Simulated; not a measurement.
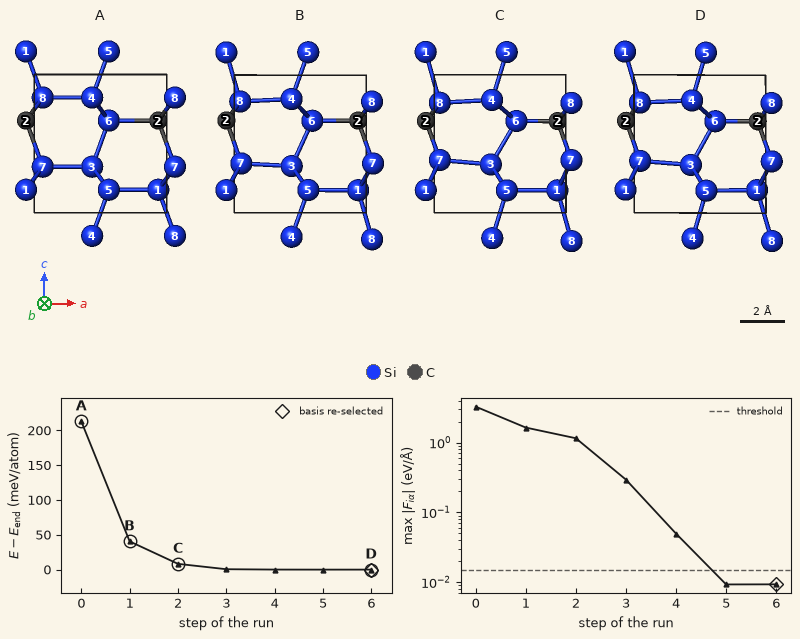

Frames of a relaxation of a crystal of Si7C (set up in Pm), marked on the history of the run. The picture is a ball-and-stick view of the cell of the calculation, reduced to other axes, seen along the b axis. Lengths and directions refer to the drawn axes.

Case: 1 of 8 Si sites taken by C, cell and atoms relaxed.

Method: DFT r2SCAN, scalar-relativistic, plane waves, PAW. Set-up: plane-wave cutoff 500 eV; k-point mesh 8 × 6 × 6; occupations gaussian; smearing width 0.02 eV; no spin polarisation; cell and atoms relaxed; force threshold 0.015 eV/Å; at most 60 steps.

Question: What happens along the run?

Answer: Over 5 accepted moves (6 points after the start) the energy falls by 213 meV per atom. The largest force component goes from 3.3 to 0.0093 eV/Å. The pressure goes from 3.02 to 0.00 GPa. At 1 point the geometry stayed and the basis and grid were re-selected for the new cell (energy shift of less than 0.05 meV per atom at most each time). The largest move relative to the cell is that of Si6, 0.33 Å along +a. By element the largest moves are Si 0.33 Å, C 0.01 Å. The volume changes by −1.9 %, with a 6.070 → 6.041 Å (−0.5 %), b 3.666 → 3.622 Å (−1.2 %), c 6.349 → 6.335 Å (−0.2 %), β 90.0° → 90.4°. Some distances before and after: C2–Si6 2.270 → 1.944 Å, C2–Si7 2.251 → 1.950 Å, Si1–Si8 2.251 → 2.435 Å, C2–Si8 2.251 → 2.095 Å. Among the angles between lasting bonds that change: Si3–Si6–Si4 109.1° → 97.8°, C2–Si8–C2 109.1° → 119.7°, Si8–C2–Si8 109.1° → 119.7°. The space group stays Pm (No. 6). The run took 17 min on 1 thread of Intel(R) Xeon(R) Processor @ 2.50GHz (Skylake/Cascade Lake) (shared host), peak memory 0.82 GiB. Energy changes below include the shifts from bases selected anew. From step 0 to 1: Si8 moves most (0.19 Å), volume −0.5 %, energy −172 meV per atom. From step 1 to 2: Si6 moves most (0.20 Å), volume −2.2 %, energy −32.3 meV per atom. From step 2 to 6: Si atoms move most (0.04 Å), volume +0.8 %, energy −8.3 meV per atom.

```
step  E − E(0), meV/atom  largest force component, eV/Å  pressure, GPa  volume, Å³/atom                      note
   0                0.00                         3.2692           3.02           17.661                          
   1             -172.39                         1.6395          -0.42           17.567                          
   2             -204.66                         1.1527           0.67           17.188                          
   3             -212.36                         0.2943          -0.23           17.368                          
   4             -212.88                         0.0496           0.07           17.325                          
   5             -212.95                         0.0093           0.00           17.328                          
   6             -212.93                         0.0093           0.00           17.328  same geometry, new basis
```
